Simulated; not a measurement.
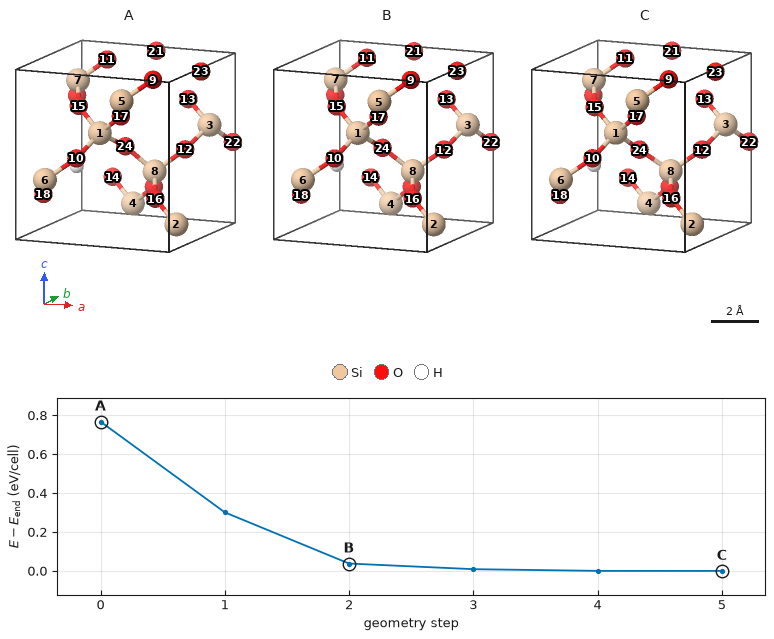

Frames of a relaxation of a defect cell of composition Si8HO16, marked on the history of the run. A ball-and-stick model of the cell of the calculation (origin shifted), seen slightly off an axis.

All numbers below come from an electronic-structure code, DFT PBE, scalar-relativistic, plane waves, PAW. Set-up: plane-wave cutoff 420 eV; k-point mesh 2 × 2 × 2; occupations gaussian; smearing width 0.02 eV; mesh shifted by (0.5, 0.5, 0.5); collinear spin; atoms relaxed in a fixed cell; force threshold 0.03 eV/Å; at most 40 steps.

Q: Describe the path.

A: Over 5 geometry steps the energy falls by 0.768 eV per cell of the calculation. Largest force component: 5.2 eV/Å at the start, 0.0024 eV/Å at the end. An O atom moves most: 0.16 Å along [−1 −1 −2]. By element the largest moves are O 0.16 Å, H 0.09 Å, Si 0.02 Å. The cell stays as it was. Near-neighbour distances that change, for instance: O–Si 1.728 → 1.626 Å, O–Si 1.536 → 1.626 Å, O–Si 1.578 → 1.626 Å, O–Si 1.673 → 1.626 Å. Bond angles that change, for instance: O–Si–O 102.5° → 110.1°, O–Si–O 117.8° → 111.1°, Si–O–Si 141.2° → 146.6°. From step 0 to 2: the H atom moves most (0.13 Å), energy −0.730 eV per cell of the calculation. From step 2 to 5: an O atom moves most (0.09 Å), energy −38.1 meV per cell of the calculation.

Limits of the set-up: the periodic images lie only 7.1 Å apart, so the values are limited by the cell's size.

Cost: the PBE relaxation behind this (25 atoms in its input) took 44 s (wall time) on 8 threads of Arm Neoverse V1, with a peak memory of 1.4 GiB. Command: `dft run input.yaml --threads 8 --pin off --max-ram 16384MiB --backend cpu --events-out ev --progress --plain --runs-dir out`. The host was shared, so the time is rough. The program was a development build.
